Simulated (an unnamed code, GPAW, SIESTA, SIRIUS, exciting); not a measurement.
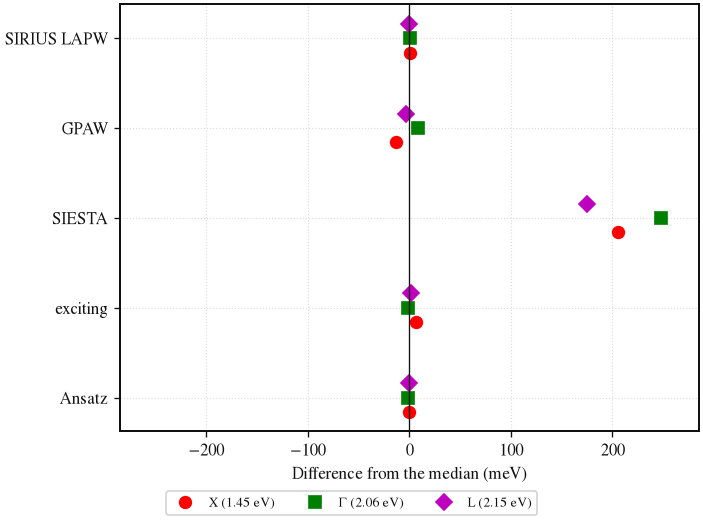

Lowest conduction level at each named k point, counted from the valence-band top at Γ, for zincblende AlAs, space group F-43m (No. 216), 2 atoms in the primitive cell; cubic a = 5.661 Å. Five programs ran PBE (no spin polarisation, no spin-orbit coupling) on the same cell and 8×8×8 k mesh. The plot shows each result less the median of the plane-wave and all-electron runs, which the legend gives.

How well do the programs agree?

The plane-wave and all-electron programs (unnamed code, SIRIUS LAPW, exciting and GPAW) agree within 21 meV at these points; their potentials differ as well, also in the shells treated as valence. SIESTA departs by up to +248 meV (at Γ).

| program | kind | valence electrons | X (eV) | Γ (eV) | L (eV) |
| --- | --- | --- | --- | --- | --- |
| unnamed code | plane waves | 18 | 1.445 | 2.054 | 2.149 |
| exciting | all-electron | – | 1.452 | 2.054 | 2.151 |
| SIESTA | local basis | 18 | 1.651 | 2.303 | 2.324 |
| GPAW | plane waves | 8 | 1.432 | 2.064 | 2.146 |
| SIRIUS LAPW | all-electron | – | 1.446 | 2.056 | 2.149 |

Settings. Unnamed-code PAW, 420 eV cutoff, Fermi-Dirac smearing of 0.05 eV (unnamed code). all-electron LAPW+lo, shipped species files, valence relativity iora*, Fermi-Dirac smearing of 0.05 eV (exciting). PseudoDojo 0.4 standard (PBE files), DZP (energy shift 0.002 Ry) basis, Fermi-Dirac smearing of 0.05 eV (SIESTA). GPAW PAW data sets (gpaw-data 1.2.1), 600 eV cutoff, Fermi-Dirac smearing of 0.05 eV (GPAW). all-electron FP-LAPW, Fermi-Dirac smearing of 0.05 eV (SIRIUS 7.12.0).

Spin-orbit coupling is left out, which matters for As. LDA, GGA and most meta-GGA functionals understate gaps. SIESTA: the basis of atomic orbitals isn't converged, which shifts gaps and empty levels.

Wall times with 2 atoms in the input: PBE single point in the unnamed code, 1.9 s, on one thread. The hosts were shared, and the unnamed code was a development build.
